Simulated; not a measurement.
# HgS (Fm-3m): dry run that shows the plan from a Python script

Wanted for HgS (Fm-3m): a dry run that shows the plan.

Program: the Python package of the program. These are calculated values, not measurements.

## Step 1: The structure

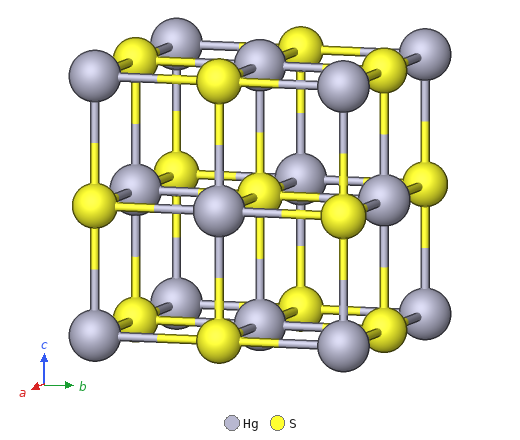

The structure that the script starts from, seen slightly off an axis (mercury light grey, sulfur yellow). The cell is the conventional one. Atoms on cell faces are repeated.

No structure file is read: the coordinates are typed or built in the script.

## Step 2: The script

plan_hgs.py

```python
# -*- coding: utf-8 -*-
"""What the engine would do for HgS, without solving."""

import dft as az
from pymatgen.core import Lattice, Structure
from pymatgen.io.ase import AseAtomsAdaptor

pmg_structure = Structure(
    Lattice([[0.0, 2.790765, 2.790765], [2.790765, 0.0, 2.790765], [2.790765, 2.790765, 0.0]]),
    ["Hg", "S"],
    [
        [0.0, 0.0, 0.0],
        [0.5, 0.5, 0.5],
    ],
)
structure = az.Crystal.from_ase(AseAtomsAdaptor.get_atoms(pmg_structure))

calculation = (
    structure.calculation()
    .basis(530)
    .functional("PBEsol", dispersion="d3bjatm")
    .occupations(az.OccupationsMethod.FIXED)
    .kpoints(5, center="monkhorst-pack")
    .scf(tolerance=1e-06, max_iterations=150)
)
session = calculation.session()
print("features:", ", ".join(session.active_features))
print("SCF threshold (eV):", session.dr2_threshold)
planned = session.plan(dry_run=True)
told = planned.describe()
for name in ("ecut_ev", "ecutrho_ev", "n_bands", "nominal_top_band", "n_pw_range", "fft_dense", "fft_smooth", "n_sym_ops", "cell_volume_ang3"):
    print(f"{name:18s} {told[name]}")
print("irreducible k-points and weights")
for k, weight in zip(told.kpoints_frac, told.kweights):
    print(f"  {k[0]:8.4f} {k[1]:8.4f} {k[2]:8.4f}  {weight:.5f}")
```

## Step 3: The run

Launch:

```console
> python plan_hgs.py
```

What it wrote:

```text
features: AnyPaw, Paw, PbeFamilyXc, PairwiseDispersion, StepOccupations
SCF threshold (eV): 1e-06
ecut_ev            530.0
ecutrho_ev         2120.0
n_bands            17
nominal_top_band   13
n_pw_range         [1188, 1243]
fft_dense          [30, 30, 30]
fft_smooth         [30, 30, 30]
n_sym_ops          48
cell_volume_ang3   43.47101681656189
irreducible k-points and weights
    0.0000   0.0000   0.0000  0.00800
    0.0000   0.0000   0.2000  0.06400
    0.0000   0.0000   0.4000  0.06400
    0.0000   0.2000   0.2000  0.04800
    0.0000   0.2000   0.4000  0.19200
    0.0000   0.2000  -0.4000  0.19200
    0.0000   0.2000  -0.2000  0.09600
    0.0000   0.4000   0.4000  0.04800
    0.0000   0.4000  -0.4000  0.09600
    0.2000   0.4000  -0.4000  0.19200
```

Run time: 1.3 s. Hardware: 1 thread of Arm Neoverse V1, shared host.

## Step 4: Summary of results

| quantity | value |
| --- | --- |
| runs of the engine | 0 |

What this shows: The script starts no self-consistent run: it reads, plans or converts the input.
